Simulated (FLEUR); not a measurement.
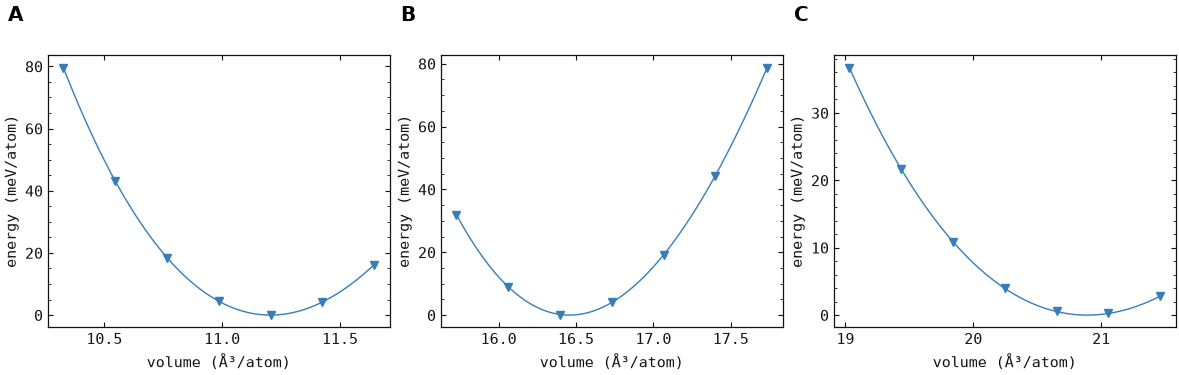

Each panel shows the energy against volume for one of these solids: MgSe, Fm-3m (No. 225); TaC, Fm-3m (No. 225); W, Fm-3m (No. 225).

Computed with FLEUR MaX-R8.1 (later development tree): all-electron LAPW DFT, no spin polarisation; energies at scaled volumes of the given cell, shape and fractions fixed, counted from the fit's minimum, third-order Birch-Murnaghan fit. Level: PBE.

**Match the panels to the solids.**

A is TaC (energy from −0.01 meV/atom to 79.58 meV/atom, V0 11.21 Å³/atom, B0 322 GPa); B is W (energy from 0.19 meV/atom to 78.72 meV/atom, V0 16.46 Å³/atom, B0 291 GPa); C is MgSe (energy from 0.24 meV/atom to 36.70 meV/atom, V0 20.89 Å³/atom, B0 60.6 GPa).
